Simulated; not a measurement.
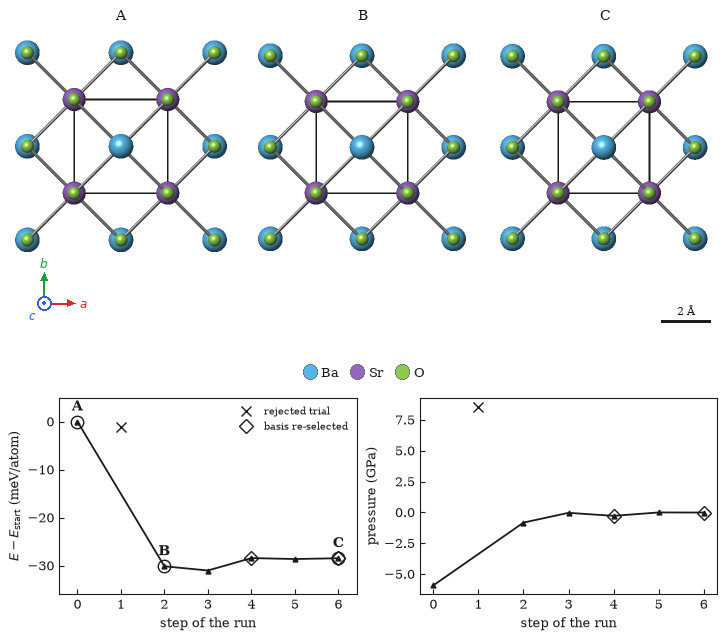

Frames of a relaxation of a crystal of BaSrO2 (built on the database structure type), marked on the history of the run. The picture is a ball-and-stick view of the cell of the calculation, seen along the c axis.

All numbers below come from DFT, LDA, plane waves, PAW. (plane-wave cutoff 420 eV; k-point mesh 6 × 6 × 4; occupations fermi dirac; smearing width 0.02 eV; no spin polarisation; cell and atoms relaxed; force threshold 0.005 eV/Å)

Question: What happens along the run?

Answer: No atom moves by more than 0.005 Å relative to the cell. The drawn cell changes as follows: a = b 3.822 → 3.727 Å (−2.5 %), c 5.399 → 5.266 Å (−2.5 %); the volume changes by −7.3 %. Some distances before and after: O–Sr 2.703 → 2.636 Å, Ba–O 2.703 → 2.636 Å. The space group stays P4/mmm (No. 123). Over 3 accepted moves (6 points after the start) the energy falls by 28.5 meV per atom. All forces vanish by symmetry, so only the cell relaxes. The pressure goes from −5.92 to −0.02 GPa. The line search rejected the trial step at point 1 of the run, counted from 0. The SCF was repeated twice at an unchanged geometry on a basis and grid sized afresh for the cell, which shifted the energy by 2.6 meV per atom at most. Energy changes below include the shifts from bases selected anew. From step 0 to 2: volume −6.2 %, energy −30.1 meV per atom. From step 2 to 6: volume −1.1 %, energy +1.7 meV per atom.

| step | E − E(0), meV/atom | pressure, GPa | volume, Å³/atom | note |
| --- | --- | --- | --- | --- |
| 0 | 0.00 | -5.92 | 19.721 |  |
| 1 | -1.19 | 8.56 | 16.979 | rejected |
| 2 | -30.15 | -0.83 | 18.500 |  |
| 3 | -31.03 | -0.04 | 18.343 |  |
| 4 | -28.44 | -0.28 | 18.343 | same geometry, new basis |
| 5 | -28.64 | -0.01 | 18.289 |  |
| 6 | -28.47 | -0.02 | 18.289 | same geometry, new basis |

Run time: the LDA relaxation behind this (4 atoms in its input) took 8.6 s (wall time) on 2 threads of Arm Neoverse V2, with a peak memory of 0.36 GiB. The command was `dft run input.yaml --threads 2 --pin off --max-ram 2211MiB --backend cpu --events-out ev --progress --plain --runs-dir out`. The host was shared, so the time is rough. The program was a development build.
